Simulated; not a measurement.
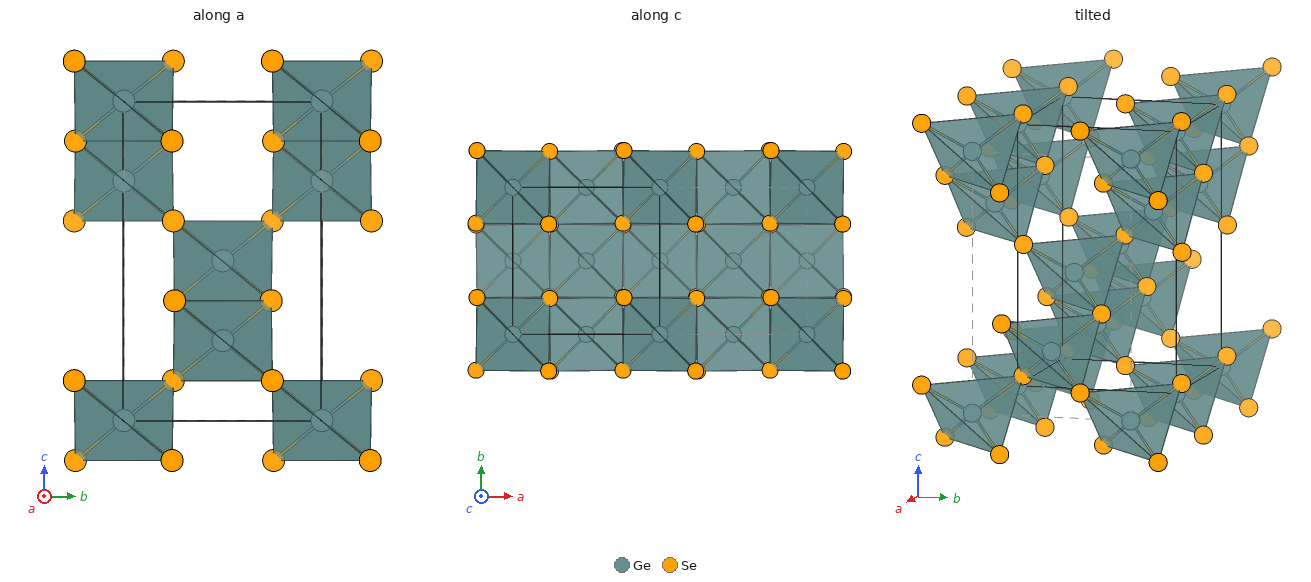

This polyhedral model is shown along the a axis, along the c axis and slightly off an axis. The picture spans 2×1×1 cells, one conventional unit cell being drawn with solid lines. Some atoms of the next cells are drawn as well. Cell: a = 5.937 Å, b = 5.937 Å, c = 9.571 Å, α = 90.00°, β = 90.00°, γ = 90.00°.

Describe this structure.

Composition: GeSe2. It belongs to space group I-42d (No. 122) and has a body-centred tetragonal lattice. With Z = 4, the cell contains 4 Ge, 8 Se. The polyhedra are GeSe4 tetrahedra; they share corners. Ge is linked to four Se in a distorted tetrahedral arrangement at about 2.4 Å. Se is coordinated by two Ge in a bent arrangement at about 2.4 Å. The bonds build a three-dimensional framework.

It derives from a structure listed in the Materials Project. The atoms were relaxed in a fixed cell with DFT PBE, scalar-relativistic, plane waves, PAW.

The PBE relaxation behind this (6 atoms in its input) needed 34 s of wall time on one thread of Intel Xeon 6975P-C (Granite Rapids), with a peak memory of 0.58 GiB. The host was shared with other jobs. The program was a development build.
